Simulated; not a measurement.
SnO (slab)

Input

```
crystal:
  lattice:
    - [3.8970639245, 5.3887e-06, 0.0]
    - [-5.3328e-06, 3.8206509064, 0.0]
    - [0.0, 0.0, 30.6344298628]
  atoms:
    - { symbol: Sn, position: [0.9998505514, 0.9998505514, 0.4614165619] }
    - { symbol: O, position: [0.9998515524, 0.4998510996, 0.5000006571] }
    - { symbol: O, position: [0.4998510996, 0.9998515524, 0.5000006571] }
    - { symbol: Sn, position: [0.4998494504, 0.4998494504, 0.5385847822] }
  periodic: [true, true, false]
basis:
  ecutwfc: 420
kpoints:
  mp_grid: { grid: [6, 6, 1] }
  band_path:
    path:
      - [0, 0, 0]
      - [0.5, 0, 0]
      - [0.5, 0.5, 0]
      - [0, 0.5, 0]
      - [0, 0, 0]
      - [0.5, 0.5, 0]
    npoints: 8
hamiltonian:
  xc: pbe
  dispersion: d3bj
scf:
  occupations: { method: gaussian, width: 0.02 }
output:
  forces: true
  stress: true
  eigenvalues: true
  write_density: true
  write_potential: true
  elf: true
  volumetric_format: npy
relax:
  adjacent_minimum: "off"
  f_tol: 0.01
  max_steps: 40
```

Run with:

```sh
dft run input.yaml --threads 2 --pin off --max-ram 5120MiB --backend cpu --events-out ev --progress --plain --runs-dir out
```

Changed on purpose from its base cell (strain along x +0.020, atoms relaxed).

These are results of DFT PBE+D3(BJ), scalar-relativistic, plane waves, PAW, not measurements.

In a PAW calculation such maps are meaningful between the atoms, not at the nuclei.

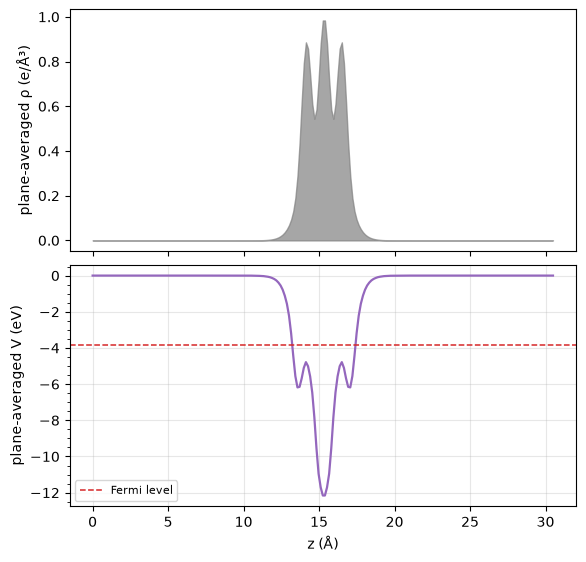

Figure 1. Plane average of the electrostatic potential (local pseudopotential plus Hartree) felt by an electron and of the valence charge density (pseudo) across the slab.

Question: How far above the Fermi level of the calculation is the vacuum level?

Answer: 3.8 eV. The slab has a gap, so where the Fermi level lies in it, or at its edge, is a convention, and this isn't a work function in the metallic sense.

Question: How thick is the slab, and how wide the vacuum?

Answer: The outermost nuclei are 2.3 Å apart, in 3 atomic planes; the rest of the cell's height, 28.3 Å, is vacuum.

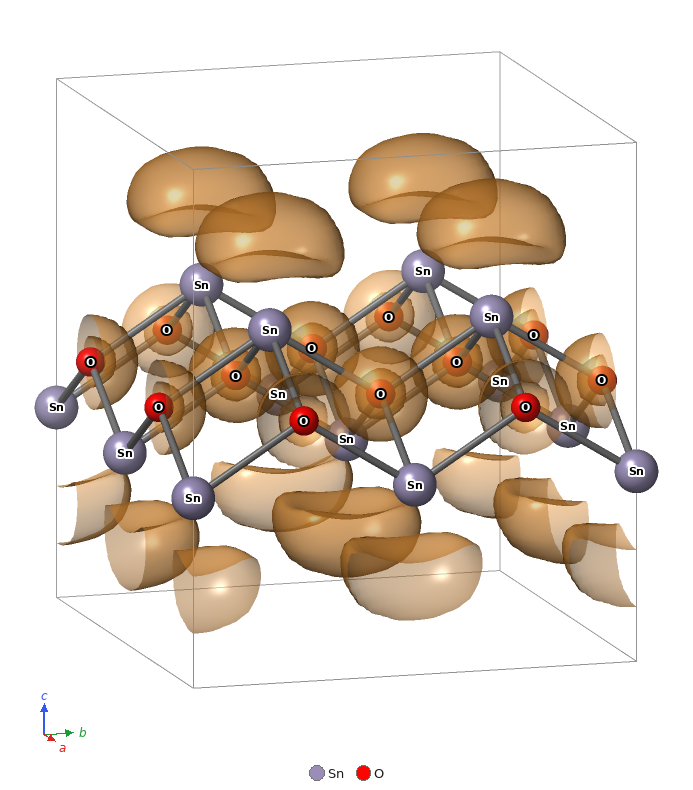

Figure 2. Isosurface of the ELF at 0.75 (orange), seen slightly off an axis. Only the valence region is drawn (cores and ρ < 0.01 e/Å³ removed). Sticks mark near contacts.

Question: Describe the localisation domains.

Answer: At this value the surface marks out two lobes on Sn, pointing away from the bonds (lone pairs) and two regions wrapped around O (the valence shell of each), counted in one cell of 4 atoms. Counts are for one cell; the picture repeats the cell along the surface. Profiles from the grid: Sn–O (2.25 Å): the ELF peaks at about 0.85 in the valence shell of O, 0.6 Å from its nucleus, and is about 0.20 at the midpoint: no shared electron pair shows on this line.

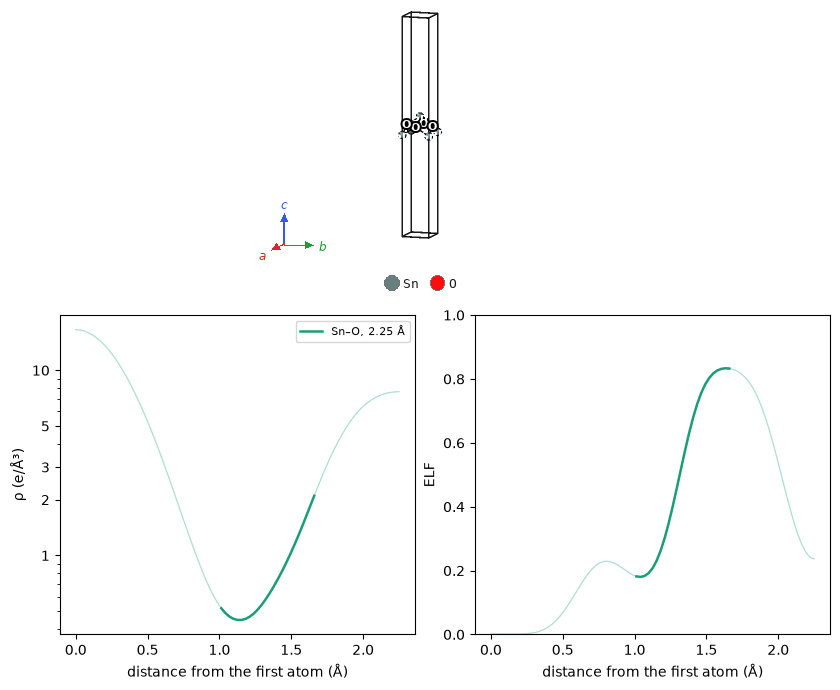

Figure 3. Valence electron density and electron localisation function along straight lines between neighbouring atoms. Thin, pale parts lie inside the atomic spheres. The structure is drawn too.

Question: What can be read from the curves?

Answer: Sn–O (2.25 Å): ρ is about 0.45 e/Å³ halfway; the ELF peaks at about 0.85 in the valence shell of O, 0.6 Å from its nucleus, and is about 0.20 at the midpoint (no shared electron pair shows on this line).

Timing: the PBE+D3(BJ) relaxation behind this (4 atoms in its input) took 12 s on 2 threads of AMD EPYC 9R45 (Zen 5), with a peak memory of 0.72 GiB. The host was shared with other jobs. The program was a development build.
